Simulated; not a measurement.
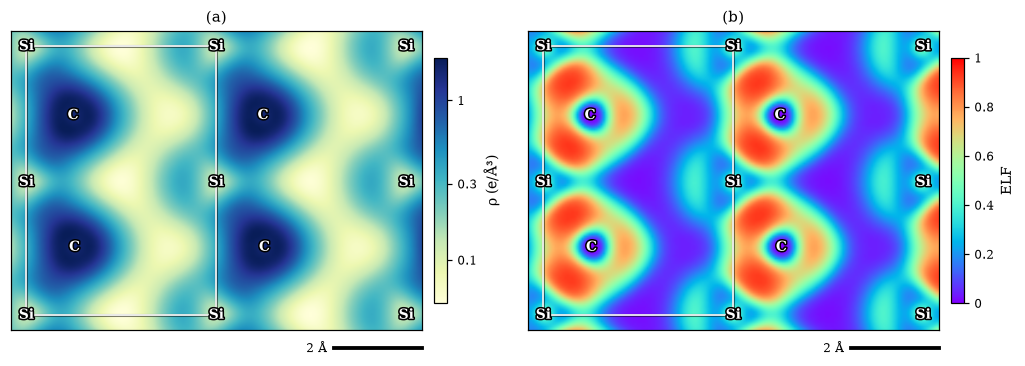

SiC. (a) valence electron density; (b) electron localisation function on the (011) plane of the conventional cell.

Space group C2; not relaxed (largest force 1.2 eV/Å); PAW files of the earlier set (soft_1).

Computed with an electronic-structure code, DFT LDA, scalar-relativistic, plane waves, PAW.

In a PAW calculation such maps are meaningful between the atoms, not at the nuclei.

What do the fields say about this system?

Answer.
- The section cuts through Si and C sites.
- Si–C (1.85 Å): the density is about 0.93 e/Å³ at the midpoint; the ELF peaks at about 0.95 between the atoms (a covalent bond).
- Si–C (1.89 Å): the density is about 0.87 e/Å³ at the midpoint; the ELF peaks at about 0.95 between the atoms (a covalent bond).
- Between the atoms the lowest density in this plane is 0.05 e/Å³.

Metal or insulator at this level of theory?

Answer. It is gapped, with a Kohn–Sham gap of 1.3 eV on the k-point mesh, an upper bound to the gap of this method.

Time and hardware: the LDA single point behind this (4 atoms in its input) took 4.9 s (wall time) on one thread of AMD EPYC 9R45 (Zen 5), with a peak memory of 0.45 GiB. The host was shared with other jobs. The program was a development build.
